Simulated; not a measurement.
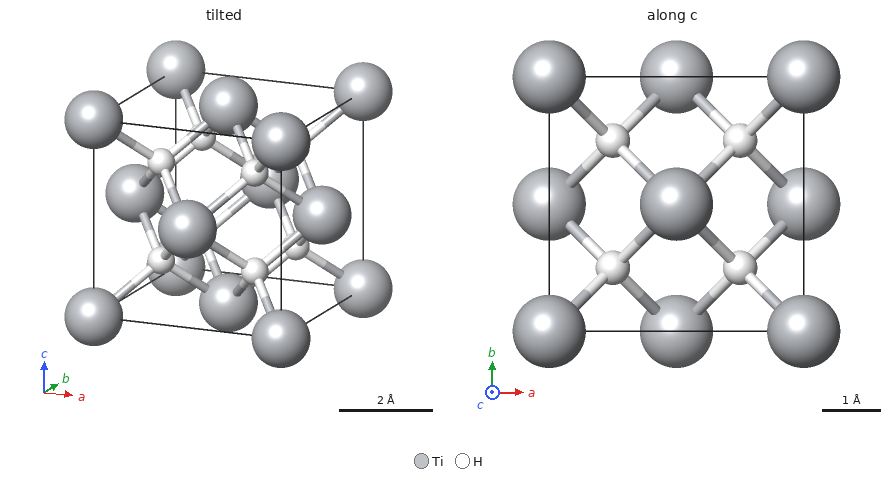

This ball-and-stick model is shown slightly off an axis and along the c axis. The box is the conventional unit cell; atoms on or close to its faces, edges and corners are drawn wherever they repeat. Cell: a = 4.42 Å, b = 4.42 Å, c = 4.42 Å, α = 90.00°, β = 90.00°, γ = 90.00°.

The cell started as a structure as deposited in the Crystallography Open Database. Earlier steps of the study may have refined or changed the cell and positions. It went into a calculation with the program.

**In words:**

Chemical formula TiH$_{2}$. Space group Fm-3m (No. 225), lattice face-centred cubic. The arrangement is known as fluorite (CaF₂ type). The cell comprises 4 formula units: 4 Ti, 8 H. Ti bonds to eight H in a cubic arrangement at about 1.9 Å. The neighbours of H are four Ti in a tetrahedral arrangement at about 1.9 Å. Not all metal-metal contacts are counted. The bonds build a three-dimensional framework.

Setup: unnamed code, DFT PBE, scalar-relativistic, plane waves, PAW; a basis cut at 420 eV, k-points about 0.15 Å⁻¹ apart, Gaussian smearing of 0.1 eV, no spin polarisation.

**Predict the gap.**

A metal: bands cross the Fermi level.

**What charge does Bader's analysis assign to each element?**

Ti +1.40 e; H -0.70 e.

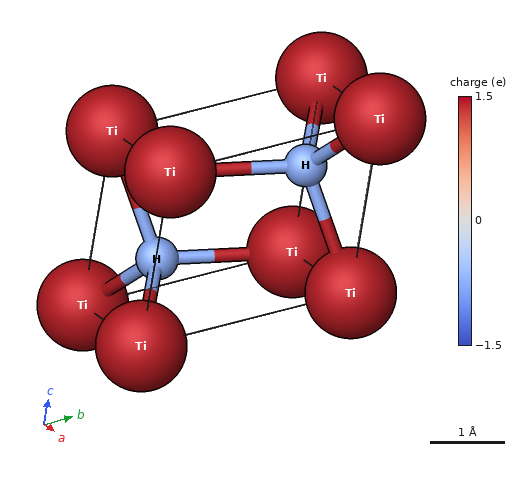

The atoms coloured by those charges. The run's cell of 3 atoms is drawn, so axes and origin can differ from the first picture.

**Does the calculation find this structure at rest?**

Yes. All forces vanish to within 0.01 eV/Å. The pressure is 0.0 GPa, close to zero.

Run time: a run of the PBE single point behind this (3 atoms in its input) needed 21 s of wall time on one thread of Arm Neoverse V1. The command was `dft run input.yaml --threads 1 --pin off --max-ram 2560MiB --backend cpu --events-out ev --progress --plain --runs-dir out`. The host was shared, so the time is rough. The program was a development build.
